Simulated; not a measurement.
## Run report: SiC$_{16}$, single-point calculation (part 2 of 4)

Continued. System: SiC$_{16}$ (slab, 17 atoms in the cell). Method: DFT PBE+D3(BJ), scalar-relativistic, plane waves, PAW, PAW set soft_1, spin-polarised; cutoff 420 eV, 6×6×1 k-mesh, Gaussian smearing of 0.05 eV, collinear spins. The structure derives from a Materials Project entry.

Geometry of the input (Å; fractional positions):
```
4.9299  0.0000  0.0000
0.0000  4.4224  0.0000
0.0000  0.0000  22.6937
C  0.2500  0.4155  0.1763
C  0.7500  0.4155  0.1763
C  0.0000  0.5196  0.2002
C  0.5000  0.5196  0.2002
C  0.0000  0.7272  0.2481
C  0.5000  0.7272  0.2481
C  0.2500  0.8313  0.2720
C  0.7500  0.8313  0.2720
C  0.2500  0.0442  0.3199
C  0.7500  0.0442  0.3199
C  0.0000  0.1501  0.3426
C  0.5000  0.1501  0.3426
C  0.0000  0.3780  0.3901
C  0.5000  0.3780  0.3901
C  0.2500  0.4764  0.4095
C  0.7500  0.4764  0.4095
Si 0.3333  0.9764  0.5329
```

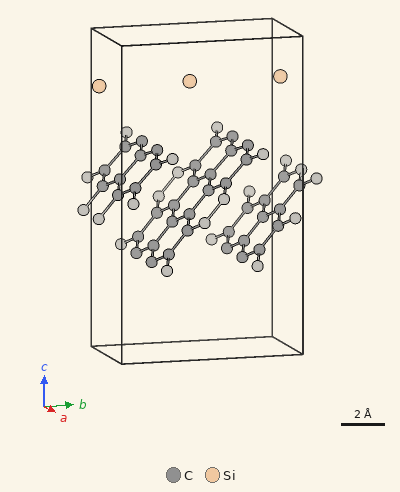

Fig. 1: The structure as given in the input (ball-and-stick view of the 1 × 2 repeat of the cell, with the vacuum cut short, seen slightly off an axis; neighbours outside the cell are drawn fainter). An atom can appear more than once, as a periodic image.

**Log, continued**
```
SCF iter   1: F=—  HF=-4650.625983 eV  |F-HF|=—  |Δ(HF+E_count)|=         —  Δρ=4.14e-2 (↑4.14e-2 ↓3.70e-2)  dr2=7.63e1  dr2_m=3.88e-1  M=0.197 μB ∫|m|=0.230 μB  β_m=0.30  ethr=3.10e-3  p=0.000 e·Å  D=7.01e-9 V/Å  ΔV_dip=-0.00 eV  dr2_dipole=2.92e1  V_vac-E_F(+/−)=8.49/8.49 eV  ⟨swp⟩=10.3  Hψ=12431  notcnv=0  defer=210
efield: sawtooth ramp at fractional position 0.8346 (placed from the atoms, in the widest stretch of the axis that holds none; the zero of the levels goes with the place), width 0.0400; the density the first Hamiltonian is built on has a dipole p = 0.000 e·Å; the dipole correction subtracts the counter field D = 7.01e-9 V/Å, which shifts the + side's vacuum level by -0.00 eV against the − side's; the planar-averaged density in the ramp window peaks in size at 5.2e-8 e/Å³
preconditioner: auto → LDOS  [metal: Δε(μ)=0.024 eV  Ē_g=14.208 eV  σ=0.050 eV  W_gap=0.26  n_scr=66 (ndim 8)  ℏωp=13.8 eV  f_vac=0.524  D(μ)=7.84/eV (n_scr^D=44)]
spin=Collinear: LDOS preconditioning applied to the charge; magnetization (m = ρ↑ − ρ↓) channel mixes plain (no charge-response kernel on spin).
SCF iter   2: F=—  HF=-4642.959879 eV  |F-HF|=—  |Δ(HF+E_count)|=    7.67e0  Δρ=2.94e-2 (↑2.94e-2 ↓2.64e-2)  dr2=4.14e1  dr2_m=1.93e-1  M=0.026 μB ∫|m|=0.072 μB  β_m=0.30  ethr=3.10e-3  p=0.187 e·Å  D=6.84e-2 V/Å  ΔV_dip=-1.55 eV  dr2_dipole=9.98e0  V_vac-E_F(+/−)=6.44/7.99 eV  ⟨swp⟩=2.3  Hψ=4095  notcnv=0  defer=374  κ⁻¹=1.0e0(r=1)
SCF iter   3: F=—  HF=-4645.102143 eV  |F-HF|=—  |Δ(HF+E_count)|=    2.14e0  Δρ=3.26e-2 (↑2.81e-2 ↓3.26e-2)  dr2=2.19e2  dr2_m=6.82e-2  M=0.067 μB ∫|m|=0.273 μB  β_m=0.30  ethr=3.10e-3  p=0.870 e·Å  D=3.18e-1 V/Å  ΔV_dip=-7.22 eV  dr2_dipole=1.40e2  V_vac-E_F(+/−)=0.99/8.21 eV  ⟨swp⟩=7.1  Hψ=6596  notcnv=0  defer=441  κ⁻¹=1.5e-2(r=2)
SCF iter   4: F=—  HF=-4639.182468 eV  |F-HF|=—  |Δ(HF+E_count)|=    5.92e0  Δρ=2.07e-2 (↑2.07e-2 ↓1.85e-2)  dr2=4.24e1  dr2_m=3.76e-2  M=0.241 μB ∫|m|=0.255 μB  β_m=0.30  ethr=3.10e-3  p=0.167 e·Å  D=6.10e-2 V/Å  ΔV_dip=-1.38 eV  dr2_dipole=2.28e1  V_vac-E_F(+/−)=5.61/6.99 eV  ⟨swp⟩=4.7  Hψ=4102  notcnv=0  defer=418  κ⁻¹=1.9e-3(r=3)
SCF iter   5: F=—  HF=-4637.410654 eV  |F-HF|=—  |Δ(HF+E_count)|=    1.77e0  Δρ=1.78e-2 (↑1.78e-2 ↓1.68e-2)  dr2=7.23e1  dr2_m=1.01e-2  M=0.698 μB ∫|m|=0.781 μB  β_m=1.00  ethr=3.10e-3  p=0.425 e·Å  D=1.55e-1 V/Å  ΔV_dip=-3.53 eV  dr2_dipole=4.32e1  V_vac-E_F(+/−)=3.21/6.74 eV  ⟨swp⟩=3.1  Hψ=4079  notcnv=0  defer=482  κ⁻¹=1.9e-4(r=4)
SCF iter   6: F=—  HF=-4636.323393 eV  |F-HF|=—  |Δ(HF+E_count)|=    1.09e0  Δρ=5.79e-3 (↑5.79e-3 ↓4.50e-3)  dr2=1.22e0  dr2_m=8.65e-3  M=0.468 μB ∫|m|=0.701 μB  β_m=1.00  ethr=3.10e-3  p=0.302 e·Å  D=1.11e-1 V/Å  ΔV_dip=-2.51 eV  dr2_dipole=2.18e-1  V_vac-E_F(+/−)=3.89/6.39 eV  ⟨swp⟩=2.2  Hψ=2373  notcnv=0  defer=429  κ⁻¹=3.9e-5(r=5)
SCF iter   7: F=—  HF=-4636.356578 eV  |F-HF|=—  |Δ(HF+E_count)|=   3.32e-2  Δρ=5.01e-3 (↑5.01e-3 ↓3.09e-3)  dr2=2.19e0  dr2_m=1.91e-2  M=0.637 μB ∫|m|=1.156 μB  β_m=1.00  ethr=1.80e-3  p=0.318 e·Å  D=1.16e-1 V/Å  ΔV_dip=-2.64 eV  dr2_dipole=1.37e0  V_vac-E_F(+/−)=3.83/6.47 eV  ⟨swp⟩=1.4  Hψ=2067  notcnv=0  defer=420  κ⁻¹=2.4e-5(r=6)
SCF iter   8: F=—  HF=-4636.432294 eV  |F-HF|=—  |Δ(HF+E_count)|=   7.57e-2  Δρ=7.45e-3 (↑7.45e-3 ↓3.90e-3)  dr2=1.68e0  dr2_m=1.29e-1  M=0.550 μB ∫|m|=2.149 μB  β_m=1.00  ethr=1.80e-3  p=0.293 e·Å  D=1.07e-1 V/Å  ΔV_dip=-2.43 eV  dr2_dipole=1.05e0  V_vac-E_F(+/−)=3.93/6.37 eV  ⟨swp⟩=2.6  Hψ=2006  notcnv=0  defer=415  κ⁻¹=9.0e-6(r=7)
SCF iter   9: F=—  HF=-4636.840553 eV  |F-HF|=—  |Δ(HF+E_count)|=   4.08e-1  Δρ=9.97e-3 (↑9.97e-3 ↓9.35e-3)  dr2=6.28e0  dr2_m=3.10e-1  M=1.000 μB ∫|m|=3.654 μB  β_m=1.00  ethr=1.80e-3  p=0.289 e·Å  D=1.06e-1 V/Å  ΔV_dip=-2.40 eV  dr2_dipole=4.03e0  V_vac-E_F(+/−)=3.87/6.26 eV  ⟨swp⟩=2.3  Hψ=2547  notcnv=0  defer=410  κ⁻¹=4.3e-6(r=8)
SCF iter  10: F=—  HF=-4637.242731 eV  |F-HF|=—  |Δ(HF+E_count)|=   4.02e-1  Δρ=6.80e-3 (↑6.80e-3 ↓5.79e-3)  dr2=5.77e0  dr2_m=5.81e-2  M=0.999 μB ∫|m|=4.336 μB  β_m=1.00  ethr=1.80e-3  p=0.241 e·Å  D=8.81e-2 V/Å  ΔV_dip=-2.00 eV  dr2_dipole=3.59e0  V_vac-E_F(+/−)=4.02/6.02 eV  ⟨swp⟩=2.8  Hψ=2315  notcnv=0  defer=415  κ⁻¹=3.1e-6(r=8)
SCF iter  11: F=—  HF=-4637.470478 eV  |F-HF|=—  |Δ(HF+E_count)|=   2.28e-1  Δρ=9.32e-3 (↑9.32e-3 ↓4.84e-3)  dr2=8.49e0  dr2_m=6.39e-2  M=0.999 μB ∫|m|=5.016 μB  β_m=1.00  ethr=1.80e-3  p=0.254 e·Å  D=9.28e-2 V/Å  ΔV_dip=-2.11 eV  dr2_dipole=5.08e0  V_vac-E_F(+/−)=3.88/5.98 eV  ⟨swp⟩=2.1  Hψ=2334  notcnv=0  defer=422  κ⁻¹=5.3e-6(r=8)
SCF iter  12: F=—  HF=-4637.528811 eV  |F-HF|=—  |Δ(HF+E_count)|=   5.83e-2  Δρ=9.28e-3 (↑9.28e-3 ↓5.14e-3)  dr2=7.82e0  dr2_m=4.93e-2  M=0.779 μB ∫|m|=5.465 μB  β_m=1.00  ethr=1.80e-3  p=0.245 e·Å  D=8.97e-2 V/Å  ΔV_dip=-2.04 eV  dr2_dipole=4.55e0  V_vac-E_F(+/−)=3.86/5.90 eV  ⟨swp⟩=1.6  Hψ=1839  notcnv=0  defer=421  κ⁻¹=8.3e-6(r=8)
SCF iter  13: F=—  HF=-4637.613569 eV  |F-HF|=—  |Δ(HF+E_count)|=   8.48e-2  Δρ=9.26e-3 (↑9.26e-3 ↓5.62e-3)  dr2=8.38e0  dr2_m=3.66e-2  M=0.667 μB ∫|m|=5.818 μB  β_m=1.00  ethr=1.80e-3  p=0.243 e·Å  D=8.88e-2 V/Å  ΔV_dip=-2.02 eV  dr2_dipole=4.77e0  V_vac-E_F(+/−)=3.91/5.92 eV  ⟨swp⟩=1.6  Hψ=2086  notcnv=0  defer=421  κ⁻¹=2.2e-5(r=8)
SCF iter  14: F=—  HF=-4637.598578 eV  |F-HF|=—  |Δ(HF+E_count)|=   1.50e-2  Δρ=8.87e-3 (↑8.87e-3 ↓5.86e-3)  dr2=8.37e0  dr2_m=2.58e-2  M=0.655 μB ∫|m|=6.017 μB  β_m=1.00  ethr=1.80e-3  p=0.229 e·Å  D=8.38e-2 V/Å  ΔV_dip=-1.90 eV  dr2_dipole=4.71e0  V_vac-E_F(+/−)=3.99/5.89 eV  ⟨swp⟩=1.1  Hψ=1685  notcnv=0  defer=422  κ⁻¹=1.4e-4(r=8)
SCF iter  15: F=—  HF=-4637.438373 eV  |F-HF|=—  |Δ(HF+E_count)|=   1.60e-1  Δρ=7.11e-3 (↑7.11e-3 ↓5.71e-3)  dr2=5.39e0  dr2_m=1.36e-2  M=0.306 μB ∫|m|=6.040 μB  β_m=0.76  ethr=1.80e-3  p=0.188 e·Å  D=6.87e-2 V/Å  ΔV_dip=-1.56 eV  dr2_dipole=3.10e0  V_vac-E_F(+/−)=4.24/5.79 eV  ⟨swp⟩=1.1  Hψ=1830  notcnv=0  defer=430
Mixer restart at iter 15: flushing history
spin-set hold released at iteration 15 (site moments' squared step at or under half its running peak, from the soft ceiling on): the magnetisation degrees of freedom join the quasi-Newton model from the next iteration; the mixer history was flushed
SCF iter  16: F=—  HF=-4637.088016 eV  |F-HF|=—  |Δ(HF+E_count)|=   3.50e-1  Δρ=4.10e-3 (↑3.66e-3 ↓4.10e-3)  dr2=2.06e0  dr2_m=7.30e-3  M=0.042 μB ∫|m|=5.966 μB  β_m=0.48  ethr=1.80e-3  p=0.089 e·Å  D=3.27e-2 V/Å  ΔV_dip=-0.74 eV  dr2_dipole=1.17e0  V_vac-E_F(+/−)=4.41/5.15 eV  ⟨swp⟩=2.1  Hψ=2478  notcnv=0  defer=427
density mixer auto → msr1: a metal under ldos (density of states about μ 0.77 of a free-electron gas's, 66 screened modes)
SCF iter  17: F=—  HF=-4637.248049 eV  |F-HF|=—  |Δ(HF+E_count)|=   1.60e-1  Δρ=1.19e-2 (↑1.06e-2 ↓1.19e-2)  dr2=1.97e1  dr2_m=2.83e-1  M=-1.133 μB ∫|m|=4.193 μB  β_m=0.67  ethr=1.80e-3  p=-0.032 e·Å  D=-1.16e-2 V/Å  ΔV_dip=0.26 eV  dr2_dipole=1.16e1  V_vac-E_F(+/−)=4.93/4.67 eV  ⟨swp⟩=2.4  Hψ=2163  notcnv=0  defer=428  recentre
SCF iter  18: F=—  HF=-4637.060470 eV  |F-HF|=—  |Δ(HF+E_count)|=   1.88e-1  Δρ=5.82e-3 (↑3.17e-3 ↓5.82e-3)  dr2=1.67e0  dr2_m=5.69e-2  M=-0.775 μB ∫|m|=5.026 μB  β_m=0.83  ethr=1.80e-3  p=0.035 e·Å  D=1.29e-2 V/Å  ΔV_dip=-0.29 eV  dr2_dipole=9.61e-1  V_vac-E_F(+/−)=4.56/4.86 eV  ⟨swp⟩=2.4  Hψ=2386  notcnv=0  defer=423
SCF iter  19: F=—  HF=-4637.172456 eV  |F-HF|=—  |Δ(HF+E_count)|=   1.12e-1  Δρ=1.26e-2 (↑4.38e-3 ↓1.26e-2)  dr2=6.46e0  dr2_m=1.64e-1  M=-1.583 μB ∫|m|=4.574 μB  β_m=0.23  ethr=1.80e-3  p=0.079 e·Å  D=2.89e-2 V/Å  ΔV_dip=-0.66 eV  dr2_dipole=3.23e0  V_vac-E_F(+/−)=4.61/5.27 eV  ⟨swp⟩=2.2  Hψ=2015  notcnv=0  defer=425  recentre
SCF iter  20: F=—  HF=-4637.142621 eV  |F-HF|=—  |Δ(HF+E_count)|=   2.98e-2  Δρ=1.22e-2 (↑4.69e-3 ↓1.22e-2)  dr2=6.23e0  dr2_m=1.78e-1  M=-1.536 μB ∫|m|=4.663 μB  β_m=0.85  ethr=1.80e-3  p=0.052 e·Å  D=1.91e-2 V/Å  ΔV_dip=-0.43 eV  dr2_dipole=3.28e0  V_vac-E_F(+/−)=4.65/5.08 eV  ⟨swp⟩=2.0  Hψ=2230  notcnv=0  defer=426
SCF iter  21: F=—  HF=-4637.129590 eV  |F-HF|=—  |Δ(HF+E_count)|=   1.30e-2  Δρ=9.42e-3 (↑3.87e-3 ↓9.42e-3)  dr2=4.27e0  dr2_m=8.89e-2  M=-1.480 μB ∫|m|=4.682 μB  β_m=0.93  ethr=1.80e-3  p=0.089 e·Å  D=3.26e-2 V/Å  ΔV_dip=-0.74 eV  dr2_dipole=2.28e0  V_vac-E_F(+/−)=4.58/5.32 eV  ⟨swp⟩=1.6  Hψ=1910  notcnv=0  defer=427
SCF iter  22: F=—  HF=-4637.089338 eV  |F-HF|=—  |Δ(HF+E_count)|=   4.03e-2  Δρ=3.77e-3 (↑1.75e-3 ↓3.77e-3)  dr2=3.17e-1  dr2_m=1.09e-2  M=-0.836 μB ∫|m|=5.210 μB  β_m=0.76  ethr=1.80e-3  p=0.095 e·Å  D=3.49e-2 V/Å  ΔV_dip=-0.79 eV  dr2_dipole=1.02e-1  V_vac-E_F(+/−)=4.42/5.21 eV  ⟨swp⟩=1.1  Hψ=2090  notcnv=0  defer=425
SCF iter  23: F=—  HF=-4637.067306 eV  |F-HF|=—  |Δ(HF+E_count)|=   2.20e-2  Δρ=1.93e-3 (↑9.45e-4 ↓1.93e-3)  dr2=1.70e-1  dr2_m=5.14e-3  M=-0.490 μB ∫|m|=5.263 μB  β_m=0.63  ethr=4.66e-4  p=0.076 e·Å  D=2.78e-2 V/Å  ΔV_dip=-0.63 eV  dr2_dipole=8.19e-2  V_vac-E_F(+/−)=4.42/5.05 eV  ⟨swp⟩=2.2  Hψ=2962  notcnv=0  defer=431
SCF iter  24: F=—  HF=-4637.066262 eV  |F-HF|=—  |Δ(HF+E_count)|=   1.04e-3  Δρ=1.79e-3 (↑6.23e-4 ↓1.79e-3)  dr2=4.82e-2  dr2_m=4.06e-3  M=-0.564 μB ∫|m|=5.317 μB  β_m=0.27  ethr=2.49e-4  p=0.089 e·Å  D=3.25e-2 V/Å  ΔV_dip=-0.74 eV  dr2_dipole=1.12e-2  V_vac-E_F(+/−)=4.40/5.14 eV  ⟨swp⟩=1.4  Hψ=2112  notcnv=0  defer=424
SCF iter  25: F=—  HF=-4637.067705 eV  |F-HF|=—  |Δ(HF+E_count)|=   1.44e-3  Δρ=8.63e-4 (↑6.65e-4 ↓8.63e-4)  dr2=1.86e-2  dr2_m=1.07e-3  M=-0.564 μB ∫|m|=5.382 μB  β_m=0.66  ethr=7.09e-5  p=0.101 e·Å  D=3.70e-2 V/Å  ΔV_dip=-0.84 eV  dr2_dipole=2.80e-3  V_vac-E_F(+/−)=4.39/5.23 eV  ⟨swp⟩=2.2  Hψ=2156  notcnv=0  defer=420
SCF iter  26: F=—  HF=-4637.068950 eV  |F-HF|=—  |Δ(HF+E_count)|=   1.24e-3  Δρ=1.15e-3 (↑7.32e-4 ↓1.15e-3)  dr2=2.09e-2  dr2_m=1.45e-3  M=-0.626 μB ∫|m|=5.367 μB  β_m=0.69  ethr=2.73e-5  p=0.100 e·Å  D=3.66e-2 V/Å  ΔV_dip=-0.83 eV  dr2_dipole=5.06e-4  V_vac-E_F(+/−)=4.40/5.23 eV  ⟨swp⟩=1.2  Hψ=2138  notcnv=0  defer=418
SCF iter  27: F=—  HF=-4637.069405 eV  |F-HF|=—  |Δ(HF+E_count)|=   4.55e-4  Δρ=7.56e-4 (↑6.32e-4 ↓7.56e-4)  dr2=1.60e-2  dr2_m=8.16e-5  M=-0.692 μB ∫|m|=5.339 μB  β_m=0.65  ethr=2.73e-5  p=0.107 e·Å  D=3.93e-2 V/Å  ΔV_dip=-0.89 eV  dr2_dipole=1.13e-3  V_vac-E_F(+/−)=4.41/5.30 eV  ⟨swp⟩=2.5  Hψ=2702  notcnv=0  defer=416
SCF iter  28: F=—  HF=-4637.068748 eV  |F-HF|=—  |Δ(HF+E_count)|=   6.56e-4  Δρ=5.85e-4 (↑4.36e-4 ↓5.85e-4)  dr2=6.24e-3  dr2_m=2.45e-4  M=-0.652 μB ∫|m|=5.361 μB  β_m=0.63  ethr=2.36e-5  p=0.100 e·Å  D=3.66e-2 V/Å  ΔV_dip=-0.83 eV  dr2_dipole=7.78e-6  V_vac-E_F(+/−)=4.41/5.24 eV  ⟨swp⟩=2.4  Hψ=2632  notcnv=0  defer=414
SCF iter  29: F=—  HF=-4637.068216 eV  |F-HF|=—  |Δ(HF+E_count)|=   5.33e-4  Δρ=3.23e-4 (↑2.79e-4 ↓3.23e-4)  dr2=1.66e-3  dr2_m=1.48e-4  M=-0.639 μB ∫|m|=5.362 μB  β_m=0.76  ethr=9.17e-6  p=0.099 e·Å  D=3.60e-2 V/Å  ΔV_dip=-0.82 eV  dr2_dipole=6.25e-7  V_vac-E_F(+/−)=4.41/5.23 eV  ⟨swp⟩=1.9  Hψ=1768  notcnv=0  defer=414
SCF iter  30: F=—  HF=-4637.068309 eV  |F-HF|=—  |Δ(HF+E_count)|=   9.38e-5  Δρ=1.70e-4 (↑1.70e-4 ↓1.54e-4)  dr2=8.55e-4  dr2_m=5.26e-5  M=-0.647 μB ∫|m|=5.358 μB  β_m=0.75  ethr=2.45e-6  p=0.098 e·Å  D=3.57e-2 V/Å  ΔV_dip=-0.81 eV  dr2_dipole=3.21e-4  V_vac-E_F(+/−)=4.41/5.22 eV  ⟨swp⟩=2.9  Hψ=2892  notcnv=0  defer=414
SCF iter  31: F=—  HF=-4637.068392 eV  |F-HF|=—  |Δ(HF+E_count)|=   8.27e-5  Δρ=2.33e-4 (↑1.01e-4 ↓2.33e-4)  dr2=5.83e-4  dr2_m=7.73e-5  M=-0.630 μB ∫|m|=5.368 μB  β_m=0.88  ethr=1.26e-6  p=0.098 e·Å  D=3.58e-2 V/Å  ΔV_dip=-0.81 eV  dr2_dipole=5.82e-5  V_vac-E_F(+/−)=4.41/5.22 eV  ⟨swp⟩=2.5  Hψ=2739  notcnv=0  defer=413
SCF iter  32: F=—  HF=-4637.068426 eV  |F-HF|=—  |Δ(HF+E_count)|=   3.37e-5  Δρ=1.14e-4 (↑5.47e-5 ↓1.14e-4)  dr2=1.82e-4  dr2_m=2.59e-5  M=-0.636 μB ∫|m|=5.360 μB  β_m=0.94  ethr=8.58e-7  p=0.097 e·Å  D=3.54e-2 V/Å  ΔV_dip=-0.80 eV  dr2_dipole=8.18e-5  V_vac-E_F(+/−)=4.41/5.21 eV  ⟨swp⟩=2.5  Hψ=2587  notcnv=0  defer=413
SCF iter  33: F=—  HF=-4637.068535 eV  |F-HF|=—  |Δ(HF+E_count)|=   1.09e-4  Δρ=1.18e-4 (↑5.72e-5 ↓1.18e-4)  dr2=2.25e-4  dr2_m=2.93e-5  M=-0.639 μB ∫|m|=5.362 μB  β_m=0.39  ethr=2.68e-7  p=0.096 e·Å  D=3.53e-2 V/Å  ΔV_dip=-0.80 eV  dr2_dipole=1.01e-4  V_vac-E_F(+/−)=4.41/5.21 eV  ⟨swp⟩=2.0  Hψ=2910  notcnv=0  defer=413
SCF iter  34: F=—  HF=-4637.068652 eV  |F-HF|=—  |Δ(HF+E_count)|=   1.16e-4  Δρ=1.18e-4 (↑5.42e-5 ↓1.18e-4)  dr2=8.78e-5  dr2_m=2.91e-5  M=-0.640 μB ∫|m|=5.368 μB  β_m=0.35  ethr=2.68e-7  p=0.096 e·Å  D=3.52e-2 V/Å  ΔV_dip=-0.80 eV  dr2_dipole=2.15e-5  V_vac-E_F(+/−)=4.41/5.21 eV  ⟨swp⟩=2.1  Hψ=2893  notcnv=0  defer=413
SCF iter  35: F=-4637.068781 eV  HF=-4637.068927 eV  |F-HF|=1.46e-4  |Δ(HF+E_count)|=   2.75e-4  Δρ=1.71e-4 (↑6.51e-5 ↓1.71e-4)  dr2=2.05e-4  dr2_m=5.39e-5  M=-0.640 μB ∫|m|=5.385 μB  β_m=0.34  ethr=1.29e-7  p=0.096 e·Å  D=3.50e-2 V/Å  ΔV_dip=-0.79 eV  dr2_dipole=7.96e-5  V_vac-E_F(+/−)=4.40/5.20 eV  ⟨swp⟩=3.1  Hψ=3391  notcnv=0  defer=413  recentre
```

Time and hardware: a run of the PBE+D3(BJ) single point behind this (17 atoms in its input) needed 66 s of wall time on 2 threads of AMD EPYC 9R45 (Zen 5), with a peak memory of 1.2 GiB. Command: `dft run input.yaml --threads 2 --pin off --max-ram 6144MiB --backend cpu --events-out ev --progress --plain --runs-dir out`. The host was shared, so the time is rough. The program was a development build.
